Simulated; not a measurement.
This input was run:

```
crystal:
  lattice:
    - [3.614, 0.0, 0.0]
    - [0.0, 3.614, 0.0]
    - [0.0, 0.0, 3.614]
  atoms:
    - { symbol: Ti, position: [0.0, 0.0, 0.0] }
    - { symbol: Co, position: [0.0, 0.5, 0.5], spin: 2.0 }
    - { symbol: Co, position: [0.5, 0.0, 0.5], spin: 2.0 }
    - { symbol: Co, position: [0.5, 0.5, 0.0], spin: 2.0 }
magnetization:
  spin_polarized: true
kpoints:
  mp_grid: { grid: [9, 9, 9] }
  band_path:
    path:
      - [0.0, 0.0, 0.0]
      - [0.0, 0.5, 0.0]
      - [0.5, 0.5, 0.0]
      - [0.0, 0.0, 0.0]
      - [0.5, 0.5, 0.5]
      - [0.0, 0.5, 0.0]
      - [0.5, 0.5, 0.5]
      - [0.5, 0.5, 0.0]
    npoints: 8
scf:
  occupations: { method: fermi_dirac, width: 0.03 }
hamiltonian:
  xc: pbe
  pseudopotentials: { kind: all_electron, lapw: { basis_error: 0.001 } }
output:
  forces: true
  stress: true
  eigenvalues: true
  populations: true
  dos: { projected: true, de: 0.2, e_range: [-14, 8] }
```

What does the calculation give for the electronic structure? The path is Γ–X–M–Γ–R–X–R–M.

A metal: 1 spin-up and 6 spin-down bands cross the Fermi level along this path. Bands cross the Fermi level on every line of the path. At R the nearest levels lie 0.25 eV below and 0.45 eV above the Fermi level.

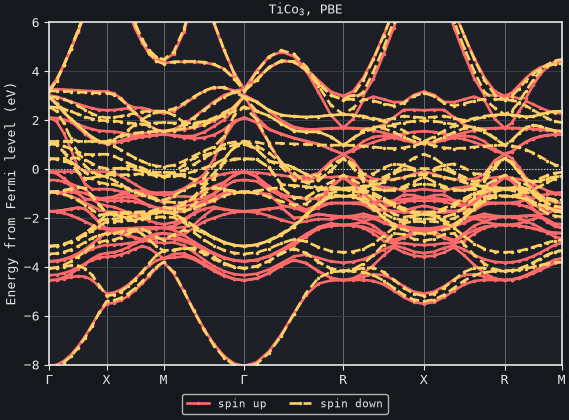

Band structure. Energies are counted from the Fermi level. The path runs straight from each named point to the next.

The run behind this (4 atoms in its input) took 2.4 min (wall time) on one thread (processor not recorded). The program was a development build.
